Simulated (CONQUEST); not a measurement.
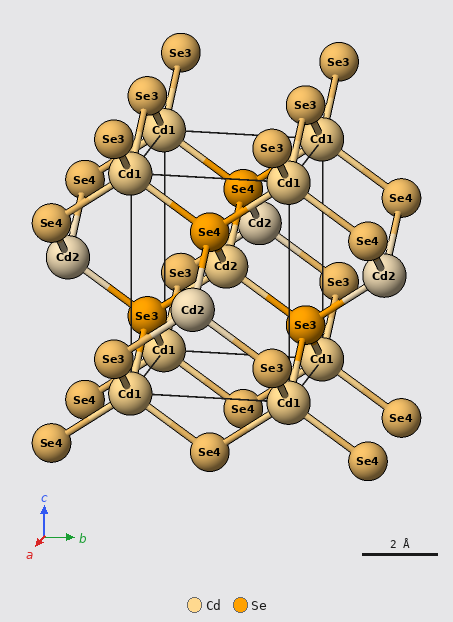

Fig. 1: The structure as given in the input (ball-and-stick view of the cell of the calculation, seen slightly off an axis; neighbours outside the cell are drawn fainter; atoms are numbered from 1 in the order of the input). Near neighbours in the crystal (not all of them lie inside the picture): Cd has 4 Se at 2.64 to 2.69 Å; Se has 4 Cd at 2.64 to 2.69 Å.

# Density-of-states run of CdSe

- system: CdSe (4 atoms in the cell)
- method: Kohn-Sham DFT of a periodic cell, OLYP, PseudoDojo NC PBE, no spin polarisation (CONQUEST 1.3)

The structure derives from a Materials Project entry. It belongs to a series of runs on one base structure; here: atoms moved at random by about 0.02 A.

## Input
```
IO.Title CdSe
IO.Coordinates coords.dat
IO.FractionalAtomicCoords T
IO.Iprint 2
IO.Iprint_init 1
General.NumberOfSpecies 2
General.PseudopotentialType hamann
General.FunctionalType -110131
General.DifferentFunctional T
AtomMove.TypeOfRun static
AtomMove.FullStress T
Grid.GridCutoff 100
DM.SolutionMethod diagon
Diag.MPMesh T
Diag.GammaCentred T
Diag.MPMeshX 4
Diag.MPMeshY 4
Diag.MPMeshZ 3
Diag.kT 0.00099223
minE.SCTolerance 1e-6
SC.MaxIters 100
IO.AtomChargeOutput T
IO.writeDOS T
IO.write_proj_DOS T
IO.DumpChargeDensity T
IO.DumpTotPot T
%block ChemicalSpeciesLabel
1 112.410 Cd
2 78.960 Se
%endblock
```

Command:
```bash
Conquest, then PostProcessCQ with the Process lines added to Conquest_input
```

## Log
```
Simulation cell dimensions:     8.2052 a0 x     8.2052 a0 x    11.6039 a0

      Atomic coordinates (a0)
         Atom         X         Y         Z  Species
            1    0.0283    8.1703   11.5927        1
            2    4.1309    4.0677    5.7908        1
            3    4.0952    8.1801    2.9303        2
            4    8.1978    4.0775    8.7323        2

         Monkhorst-Pack mesh:   4 x   4 x   3 gamma-centred
        This calculation includes non-local pseudopotentials,
         with a maximum core radius of      6.68472097

    Job title: CdSe
    Job to be run: static calculation

    Ground state search:
      Support functions represented with PAO basis
      1:1 PAO to SF mapping
      Non-spin-polarised electrons
      Solving for the K matrix using diagonalisation
      Using Fermi-Dirac smearing

    Integration grid size:     40 x   40 x   60

    Integration grid spacing:  0.205 a0 x 0.205 a0 x 0.193 a0

    Number of species:  2
    --------------------------------------------------------
    |   #  mass (au)  Charge (e)  SF Rad (a0)  NSF  Label  |
    --------------------------------------------------------
    |   1    112.410      20.000        6.974   10  Cd     |
    |   2     78.960      16.000        6.769    9  Se     |
    --------------------------------------------------------
          SCF tolerance:                 0.00000100
          SCF iterations:               100

    LibXC version:  6. 2. 2
    Using the GGA functional Handy & Cohen OPTX 01
    Using the GGA functional Lee, Yang & Parr

           radial cut-off to be used is taken to be max PAO cut-off radius for this species:    6.684721

           greatest ang. mom. for making density from PAOs:  2

           radial cut-off to be used is taken to be max PAO cut-off radius for this species:    6.366323

           greatest ang. mom. for making density from PAOs:  2
    Minimum blocs/proc is     1500. Maximum blocs/proc is     1500
    set_atom_dens: In set_atomic_density, electrons :      72.000000000000
 matrix_size & matrix_size_padH =           38          38

    Screened ion int: energy:    -475.344988748500 Ha

    new_SC_potl: Starting.  Tolerance:  0.10000E-05

    PulayMixSC: Starting Pulay mixing, A_up =  0.500 A_dn =  0.500
    PulayMixSC: Spin non-polarised calculation.
          Harris-Foulkes Energy            :      -594.704720378287789 Ha
          (TS=0 as O(N) or entropic contribution is negligible)
          DFT Total Energy                 :      -594.574316111453641 Ha
          Total number of electrons        :        72.000000000001052
    PulayMixSC: Pulay iteration     1 residual:              0.18379E-02
          Harris-Foulkes Energy            :      -594.620385798631560 Ha
          (TS=0 as O(N) or entropic contribution is negligible)
          DFT Total Energy                 :      -594.609661276153361 Ha
          Total number of electrons        :        72.000022598614009
    PulayMixSC: Pulay iteration     2 residual:              0.55993E-03
          Harris-Foulkes Energy            :      -594.612763611390619 Ha
          GroundState Energy (E-(1/2)TS)   :      -594.612765305386574 Ha
          Free Energy (E-TS)               :      -594.612766999382643 Ha
          DFT Total Energy                 :      -594.612747931230842 Ha
          Total number of electrons        :        72.000039834228900
    PulayMixSC: Pulay iteration     3 residual:              0.48173E-04
          Harris-Foulkes Energy            :      -594.612748907843070 Ha
          GroundState Energy (E-(1/2)TS)   :      -594.612750634086524 Ha
          Free Energy (E-TS)               :      -594.612752360329978 Ha
          DFT Total Energy                 :      -594.612748032911099 Ha
          Total number of electrons        :        72.000048125169343
    PulayMixSC: Pulay iteration     4 residual:              0.43884E-05
          Harris-Foulkes Energy            :      -594.612748468916379 Ha
          GroundState Energy (E-(1/2)TS)   :      -594.612750106344947 Ha
          Free Energy (E-TS)               :      -594.612751743773401 Ha
          DFT Total Energy                 :      -594.612748467571009 Ha
          Total number of electrons        :        72.000047533694968
    PulayMixSC: Pulay iteration     5 residual:              0.34851E-06
    PulayMixSC: Reached SCF tolerance of  0.34851E-06 after      5 iterations
      | Number of electrons      =        72.000048
      |* band energy as 2Tr[K.H] =       -97.043401425959075 Ha
      |  screened ion-ion energy =      -475.344988748500441 Ha
      |  Ha correction           =        -1.410738846359756 Ha
      |  XC correction           =       -20.813606733250786 Ha
      | GS Energy as E-(1/2)TS   =      -594.612750106344947 Ha
      | Free Energy as E-TS      =      -594.612751743773401 Ha
      |* Harris-Foulkes energy   =      -594.612748468916379 Ha
      |* DFT total energy        =      -594.612748467571009 Ha
      |  estimated accuracy      =        -0.000000001345370 Ha
    get_E_and_F: Change in energy during last step of electronic optimisation:  0.43893E-06

    BIBLIOGRAPHY: Please consider citing the following references in the conquest.bib file

    CONQUEST:         Bowler2002pt, Miyazaki2004, Nakata2020
    Basis:            Bowler2019
    DM:               Bowler:2006xr
    Pseudopotentials: Hamann2013, Bowler2019
    XC references from LibXC:
      C. Lee, W. Yang, and R. G. Parr.,  Phys. Rev. B 37, 785 (1988)

    Warnings written to file Conquest_warnings; please check
```

## File PostProcessCQ.log
```
CONQUEST charge density conversion and STM image simulation

D. R. Bowler (UCL) and A. Nakata (NIMS)

  Creating projected density of states (pDOS); also generating DOS

  Calculating density of states (DOS)
    Reading k-points from eigenvalues file, not setting from input file
    Fermi level:     -0.12374 Ha   (=    -3.367 eV)
  Reading bands between   -0.100E+13Ha and    0.100E+13Ha
  Bands     1 to    38 were written out by CONQUEST
  DOS lower limit set by user:     -0.72370 Ha
  DOS upper limit set by user:      0.27630 Ha
  Sigma set by user:     0.005000 Ha
  Dividing DOS into   401 bins of width     0.002600 Ha
 iDOS_low is    17.999999994600092
  DOS between      -0.744 Ha and Ef integrates to       36.000 electrons
  DOS between      -0.744 Ha and       0.296 Ha integrates to       40.000 electrons

  Calculating projected density of states (DOS)
    Resolving in l
    Producing pDOS for all atoms in cell
  Opening block file: hilbert_make_blk.dat
  Original run on        1 processors
  Results of integrating pDOS between      -0.744 and       0.296 Ha (electrons per atom).
       Atom       Total        l=0        l=1        l=2
          1      11.056      1.056      0.002      9.997
          2      11.056      1.056      0.002      9.997
          3       6.944      1.937      5.007      0.000
          4       6.944      1.937      5.007      0.000
  Integrated pDOS:      36.000 electrons
```

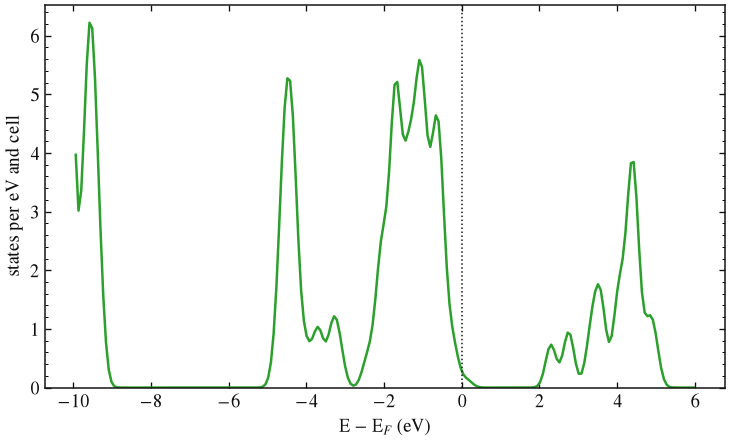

Fig. 2: Density of states from the levels on the mesh of the run, whose fine structure reflects that mesh, with energies from the Fermi level of the run. At the top of the window the curve may fall because the computed bands end.

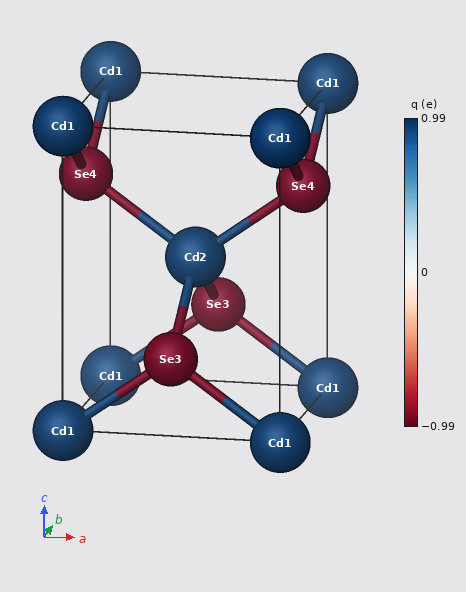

Fig. 3: Mulliken charges, as the colour of each atom (ball-and-stick view of the cell of the calculation, seen slightly off an axis; atoms are numbered from 1 in the order of the input). By element: Cd +0.95 and Se −0.95 e.

## Results in brief

```json
{"quantity": "outcome", "value": "converged"}
{"quantity": "space group (tolerance 0.01 Å)", "value": "Cm (8)"}
{"quantity": "electrons treated", "value": "72"}
{"quantity": "free energy", "value": "−16180.2373 eV"}
{"quantity": "Fermi energy of the self-consistent step", "value": "−3.367 eV"}
{"quantity": "gap on the k-point mesh", "value": "0.29 eV"}
{"quantity": "hardware", "value": "1 thread of AMD EPYC (Zen 5), 16 GiB of memory available, shared host"}
{"quantity": "wall time", "value": "3.7 s"}
{"quantity": "peak memory", "value": "0.23 GiB"}
```

## Notes

Further notes kept with the run: read_and_write: Functional in input file differs to pseudopotential but proceeding: -110131 101. Points of doubt noted for this run: potential of other functional; small atomic basis.
